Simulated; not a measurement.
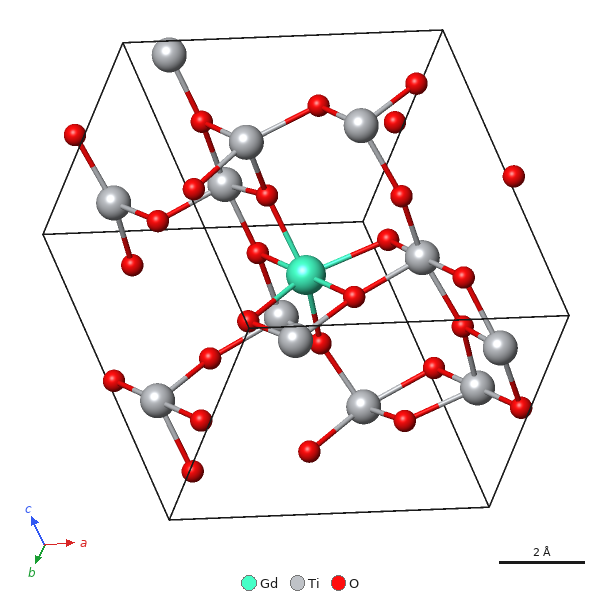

View from a general direction, drawn as a ball-and-stick model. The frame is the supercell; atoms at its boundary are shown with their periodic copies. The host is TiO2, in a cell of 30 sites, and the cell carries a charge of -1.

Q: What imperfection does the supercell contain?

A: Gadolinium on a titanium site (a substitutional impurity). It is bonded to six O at about 2.1 to 2.3 Å. Some metal-metal contacts may not be counted.

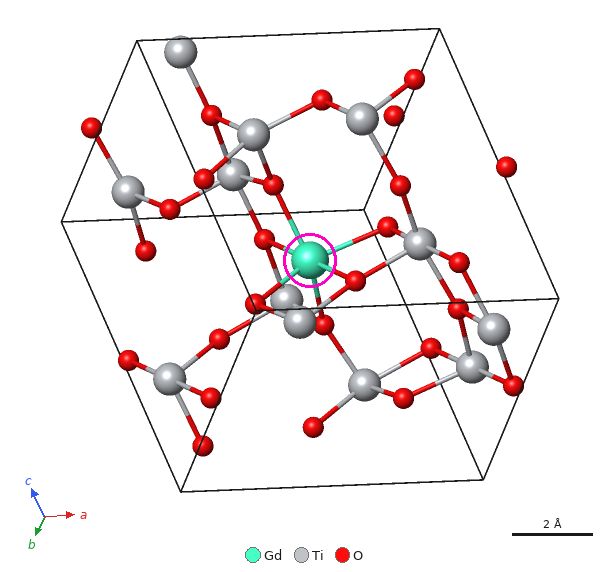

The same cell with a ring at the defect's site.

The atoms were relaxed in the host's cell with DFT PBE, scalar-relativistic, plane waves, PAW.

Cost: the PBE relaxation behind this (30 atoms in its input) took 59 s of wall time on 8 threads of Arm Neoverse V2, with a peak memory of 1.8 GiB. The machine was shared with other jobs. The program was a development build.
